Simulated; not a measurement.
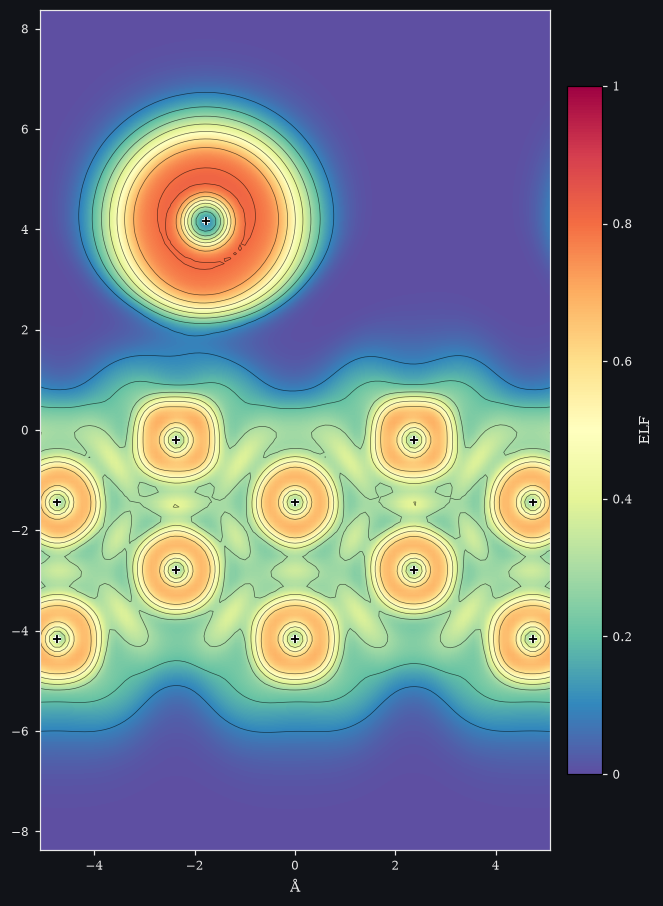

The ELF on a plane through atoms (crosses mark nuclei in the plane).

Level of theory: DFT PBE, scalar-relativistic, plane waves, PAW.

Candidates:
A. YRh, a = 3.43 Å, b = 3.43 Å, c = 3.43 Å, α = 90.00°, β = 90.00°, γ = 90.00°. Space group Pm-3m; computed without spin polarisation.
B. Ir$_{16}$Se (slab), a = 5.47 Å, b = 7.74 Å, c = 20.96 Å, α = 90.00°, β = 90.00°, γ = 90.00°. Not relaxed (largest force component 1.2 eV/Å); computed without spin polarisation.

Question: Which candidate gave the map?

Answer: Candidate B: Ir$_{16}$Se on the (11̄0) plane of the calculation cell, a cut from vacuum to vacuum, which holds Ir and Se. Ir–Ir (2.59 Å): the ELF is about 0.40 at the midpoint. Ir–Se (4.41 Å): the ELF is about 0.10 at the midpoint: no localised pair shows between them.

Time and hardware: of two timed runs behind this (inputs of 2 to 17 atoms), the shorter needed 14 s of wall time and the longer 1.8 min, on 1 to 4 threads of Arm Neoverse V2. The hosts were shared, and the program was a development build.
